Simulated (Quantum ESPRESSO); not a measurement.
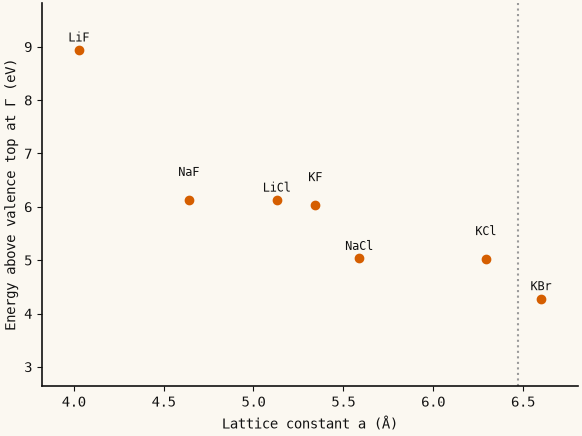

Lowest conduction level at Γ, counted from the valence-band top at Γ, for eight rocksalt crystals against the lattice constant, each in its database cell. All by Quantum ESPRESSO with PBEsol, without spin-orbit coupling, no moments; potentials: PseudoDojo 0.4.1 SR PBEsol standard (LiF, LiCl and KCl); GBRV 1.5 PBEsol (NaF, KF, NaCl, NaI and KBr).

```csv
compound,a (Å),k mesh,Γ (eV)
LiF,4.028,11×11×11,8.94
NaF,4.640,10×10×10,6.14
LiCl,5.130,9×9×9,6.13
KF,5.344,9×9×9,6.04
NaCl,5.588,8×8×8,5.03
KCl,6.293,7×7×7,5.03
KBr,6.600,7×7×7,4.28
```

> NaI (a = 6.473 Å, dotted line) is left out. Estimate its value at Γ.

A straight line through the other values at Γ gives 4.27 eV. The run gives 3.50 eV at Γ, so the line misses by 0.77 eV: a straight line in the lattice constant doesn't capture this level.

> Does the value at Γ follow the lattice constant?

Loosely: it tends to fall by about 1.6 eV per Å (correlation −0.92). More than one element changes from compound to compound, so size isn't the only cause. The lowest value is 3.50 eV (NaI) and the highest 8.94 eV (LiF).

LDA, GGA and most meta-GGA functionals understate gaps. Spin-orbit coupling is left out, which matters for I and Br. NaCl: the cell is a database's computed one. The cells aren't all at rest for this functional, so they lie at different pressures.

Wall time of the runs with 2 atoms in the input: PBEsol single point (4 runs), 9.2 to 26 s each on 2 MPI ranks; PBEsol band structure (4 runs), 12 to 69 s each on 1 to 2 threads or MPI ranks. They ran on various AMD EPYC, Arm Neoverse and Intel Xeon processors. Each time covers all that its run computed. The hosts were shared with other jobs. Quantum ESPRESSO was version 7.5.
